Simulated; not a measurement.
Consider AlNi.

Input file:

```
crystal:
  lattice:
    - [1.938694, -1.95319015, 0.0]
    - [1.938694, 1.95319015, 0.0]
    - [0.0, 0.0, 3.0994300413]
  atoms:
    - { symbol: Al, position: [0.0, 0.0, 0.0] }
    - { symbol: Ni, position: [0.5, 0.5, 0.5] }
basis:
  ecutwfc: 500
kpoints:
  mp_grid: { grid: [16, 16, 14] }
hamiltonian:
  xc: r2scan
scf:
  occupations: { method: gaussian, width: 0.1 }
output:
  forces: true
  stress: true
  eigenvalues: true
  write_density: true
  write_potential: true
  elf: true
  volumetric_format: npy
relax:
  adjacent_minimum: "off"
  f_tol: 0.005
  max_steps: 80
  cell: { stress_tol: 0.05 }
```

Launched as:

```sh
dft run input.yaml --threads 2 --pin off --max-ram 5120MiB --backend cpu --events-out ev --progress --plain --runs-dir out
```

Below, planes, directions and counts refer to the standardised cell (a = 2.86 Å, b = 2.86 Å, c = 2.87 Å, α = 90.00°, β = 90.00°, γ = 89.99°).

The fields are those of the run's last geometry, not of the input's.

Space group P4/mmm; a cell that goes back to a database of computed crystals (as listed there, or changed since), not necessarily the ambient phase; computed without spin polarisation.

These are results of an electronic-structure code, DFT r2SCAN, scalar-relativistic, plane waves, PAW, not measurements.

Question: What will maps of the valence pseudo-density and electron localisation function show?

Answer: Al–Ni (2.48 Å): the density is about 0.3 e/Å³ at the midpoint; the ELF is about 0.40 at the midpoint.

Question: Does the calculation make it a metal, or give it a gap?

Answer: It is metallic or semimetallic at this level of theory: no gap opens.

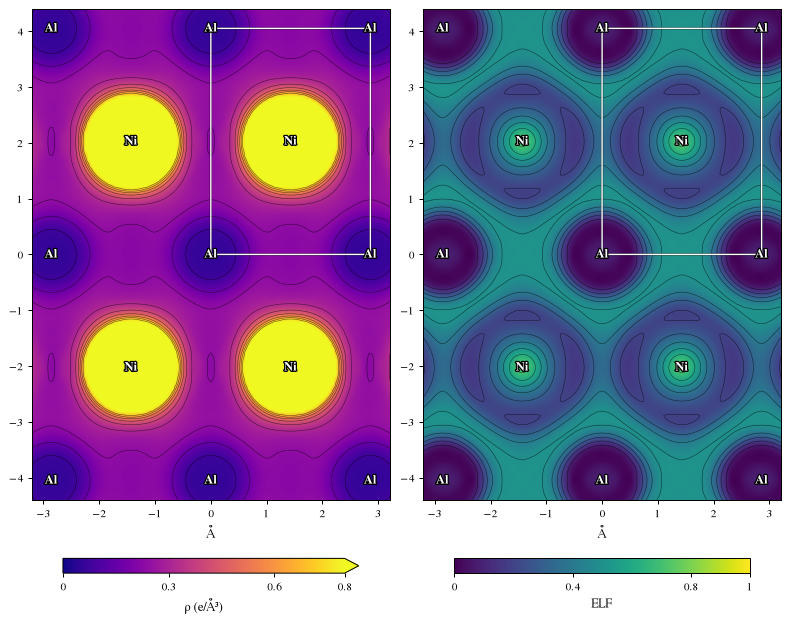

Computed valence pseudo-density and electron localisation function on the (101) plane of the standardised cell, in this order. 
